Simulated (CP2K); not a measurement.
**A series of single points on InSe**

System: InSe (C2/m, 4 atoms in the cell).
Method: Kohn-Sham DFT of a periodic cell, PBEsol, GTH-PBE with UZH-TZVP basis, no spin polarisation (CP2K 2026.2).

The 6 runs differ only in the geometry, by an even scaling of the cell at fixed fractional positions. The structure derives from a Materials Project entry.

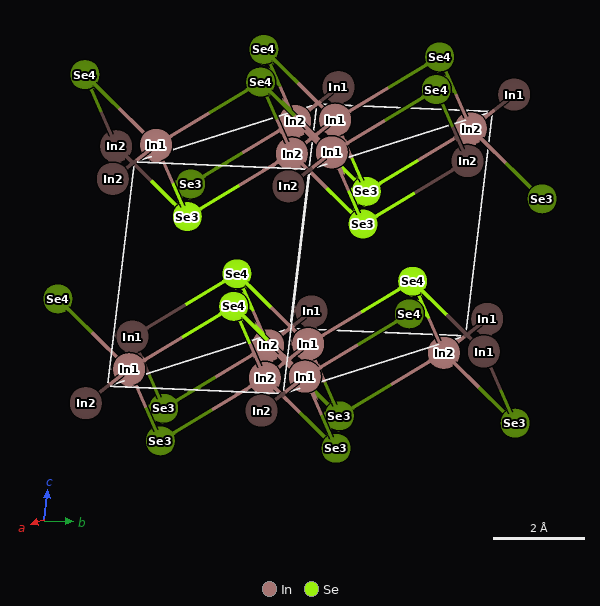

Figure 1. The structure of run 4 (ball-and-stick view of the cell 2 times as large as that of the calculation, set on its symmetry axes, seen slightly off an axis; neighbours outside the cell are drawn fainter; atoms are numbered from 1 in the order of the input). An atom can appear more than once, as a periodic image.

**Input of run 4**
```
&GLOBAL
  PROJECT inse_eos
  RUN_TYPE ENERGY_FORCE
  PRINT_LEVEL LOW
&END GLOBAL
&FORCE_EVAL
  METHOD QS
  STRESS_TENSOR ANALYTICAL
  &DFT
    BASIS_SET_FILE_NAME BASIS_MOLOPT_UZH
    POTENTIAL_FILE_NAME POTENTIAL_UZH
    WFN_RESTART_FILE_NAME previous-RESTART.kp
    &MGRID
      CUTOFF 450
      REL_CUTOFF 60
      NGRIDS 4
    &END MGRID
    &QS
      METHOD GPW
      EPS_DEFAULT 1.0E-10
    &END QS
    &KPOINTS
      SCHEME MONKHORST-PACK 7 7 6
      GAMMA_CENTERED T
      SYMMETRY T
      SYMMETRY_BACKEND SPGLIB
    &END KPOINTS
    &SCF
      SCF_GUESS RESTART
      EPS_SCF 1.0E-6
      MAX_SCF 100
      ADDED_MOS 14
      CHOLESKY OFF
      EPS_EIGVAL 1.0E-7
      &DIAGONALIZATION ON
        ALGORITHM STANDARD
      &END DIAGONALIZATION
      &MIXING ON
        METHOD BROYDEN_MIXING
        ALPHA 0.4
        BETA 1.5
        NBUFFER 8
      &END MIXING
      &SMEAR ON
        METHOD FERMI_DIRAC
        ELECTRONIC_TEMPERATURE [K] 580.226
      &END SMEAR
    &END SCF
    &XC
      &XC_FUNCTIONAL
        &GGA_X_PBE_SOL
        &END GGA_X_PBE_SOL
        &GGA_C_PBE_SOL
        &END GGA_C_PBE_SOL
      &END XC_FUNCTIONAL
    &END XC
    &PRINT
      &KPOINTS ON
      &END KPOINTS
      &MULLIKEN ON
      &END MULLIKEN
      &MO ON
        ENERGIES T
        OCCUPATION_NUMBERS T
        &EACH
          QS_SCF 0
        &END EACH
        ADD_LAST NUMERIC
      &END MO
    &END PRINT
  &END DFT
  &SUBSYS
    &CELL
      A 6.2189763879 0.0000000000 0.0000000000
      B 4.8432888635 3.9010537419 0.0000000000
      C -1.6359058761 -0.5768942069 4.8029471088
      PERIODIC XYZ
    &END CELL
    &COORD
      In  9.7489118926 3.4379061028 0.2249765746
      In  -0.3225525173 -0.1137465678 4.5779705342
      Se  6.2170078829 2.1923974262 3.2129584610
      Se  3.2093514924 1.1317621088 1.5899886478
    &END COORD
    &KIND In
      BASIS_SET TZVP-MOLOPT-PBE-GTH-q13
      POTENTIAL GTH-PBE-q13
    &END KIND
    &KIND Se
      BASIS_SET TZVP-MOLOPT-PBE-GTH-q6
      POTENTIAL GTH-PBE-q6
    &END KIND
    &PRINT
      &ATOMIC_COORDINATES ON
      &END ATOMIC_COORDINATES
      &CELL ON
      &END CELL
    &END PRINT
  &END SUBSYS
  &PRINT
    &FORCES ON
    &END FORCES
    &STRESS_TENSOR ON
    &END STRESS_TENSOR
  &END PRINT
&END FORCE_EVAL
```

Command:
```bash
OMP_NUM_THREADS=1 mpirun -n 3 cp2k.psmp -i inse_eos.inp -o inse_eos.out
```

Lattice vectors (Å) and fractional positions of run 4:
```
   6.218976    0.000000    0.000000
   4.843289    3.901054    0.000000
  -1.635906   -0.576894    4.802947
In  0.888203  0.888203  0.046841
In  0.111797  0.111797  0.953159
Se  0.660928  0.660928  0.668956
Se  0.339072  0.339072  0.331044
```

Run 3 differs from it as follows:
```diff
-      A 6.2189763879 0.0000000000 0.0000000000
-      B 4.8432888635 3.9010537419 0.0000000000
-      C -1.6359058761 -0.5768942069 4.8029471088
+      A 6.1365961398 0.0000000000 0.0000000000
+      B 4.7791317879 3.8493780713 0.0000000000
+      C -1.6142356970 -0.5692523242 4.7393244240
-      In  9.7489118926 3.4379061028 0.2249765746
-      In  -0.3225525173 -0.1137465678 4.5779705342
-      Se  6.2170078829 2.1923974262 3.2129584610
-      Se  3.2093514924 1.1317621088 1.5899886478
+      In  9.6197720261 3.3923655604 0.2219964015
+      In  -0.3182797954 -0.1122398133 4.5173280225
+      Se  6.1346537108 2.1633556302 3.1703977084
+      Se  3.1668385199 1.1167701169 1.5689267156
```

**Results, with one run withheld**

| run | volume per atom (Å³) | free energy per atom, from the lowest run given (meV) | pressure (GPa) | gap on the mesh (eV) |
| --- | --- | --- | --- | --- |
| 1 | 26.846 | 13.82 | 3.49 | 1.13 |
| 2 | 27.417 | 3.90 | 2.11 | 1.10 |
| 3 | 27.988 | ? | ? | ? |
| 4 | 29.131 | 0.00 | −1.18 | 1.00 |
| 5 | 29.702 | 5.80 | −2.05 | 0.97 |
| 6 | 30.273 | 14.51 | −2.82 | 0.94 |

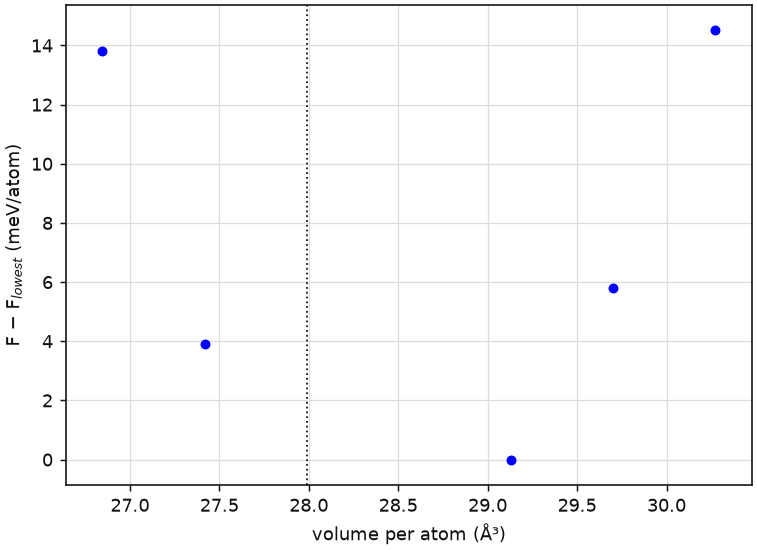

Figure 2. Free energy per atom of the runs given; the dotted line marks run 3.

Fit the runs given and predict run 3.

A cubic polynomial in V^(−2/3) (the Birch–Murnaghan form), fitted to the 5 runs given, misses them by under 0.01 meV per atom. With x = V^(−2/3) − 0.10687 Å⁻², it reads F = −2.4227 − 820.86 x + 9.0625e+05 x² + 3.3984e+06 x³ (meV per atom). At run 3 it gives −1.38 meV per atom, and the run itself gives −1.36. The slope of the fit gives a pressure −dF/dV of 0.88 GPa there, and the run prints 0.88 GPa. The fit has its minimum at 28.443 Å³ per atom, where V d²F/dV² gives 52.5 GPa. Cell shape and fractional positions are held, so this is the stiffness under even scaling; the relaxed bulk modulus wasn't computed and can be far lower in a crystal of layers, chains or molecules like this one. The gap on the mesh goes, without turning, from 1.13 eV in run 1 to 0.94 eV in run 6; run 3 has 1.07 eV. These are gaps of this functional on this mesh, which can miss the band edges; they aren't the measured gap.

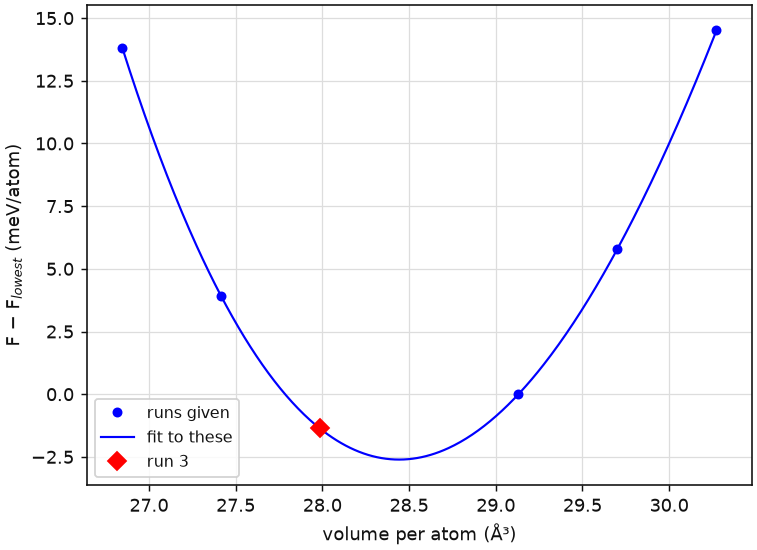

Figure 3. The fit and the withheld run.

**Some lines of the output (run 3)**
```
[...]
 CELL| Volume [angstrom^3]:                                           111.952694
 CELL_REF| Volume [angstrom^3]:                                       111.952694
                        Smear method:                                FERMI_DIRAC
  Step     Update method      Time    Convergence         Total energy    Change
  Fermi energy:                                                 0.17268964267448
  Total energy:                                              -131.33254555297455
  Total energy (extrapolated to T->0):                       -131.33254554498686
 MO| E(Fermi):            0.172690 a.u.          4.699124 eV
```

Time and hardware: 6 timed runs behind this (PBEsol single point; inputs of 4 atoms) took 36 to 41 s of wall time each (median 37 s), on 3 MPI ranks of Arm Neoverse V2. The hosts were shared with other jobs, which can slow a run.
